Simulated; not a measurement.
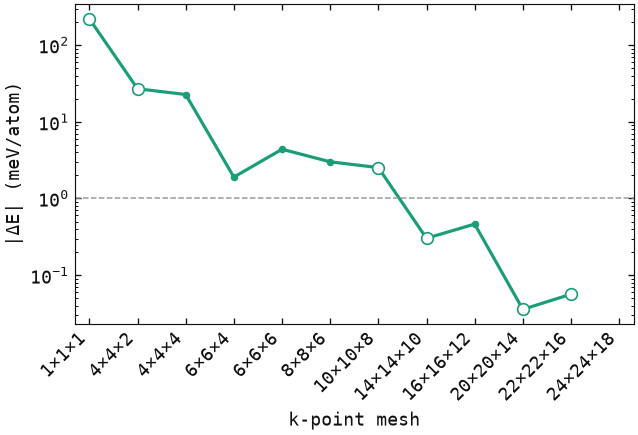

Scan of the k-point mesh.
System: TiSi (Cmmm, 2 atoms in the cell).
Method: DFT r2SCAN, scalar-relativistic, plane waves, PAW; cutoff 500 eV, Gaussian smearing of 0.1 eV.
ΔE is the free energy less its value at the densest setting, 24×24×18.
Dashed lines or grey bands mark the tolerance: 1 meV/atom.
On logarithmic panels, open markers lie below the reference value and filled ones above.

From which setting is the free energy converged to 1 meV/atom?

Answer. The free energy is within 1 meV/atom of the densest setting's value from 14×14×10 on. It is off by 220 meV/atom at 1×1×1, 1.9 meV/atom at 6×6×4 and 2.5 meV/atom at 10×10×8. The system is metallic at this level.

Time and hardware: 12 timed runs behind this (r2SCAN single point; inputs of 2 atoms) needed 0.53 to 24 s of wall time each (median 1.7 s), on 2 threads (processor not recorded). The program was a development build.
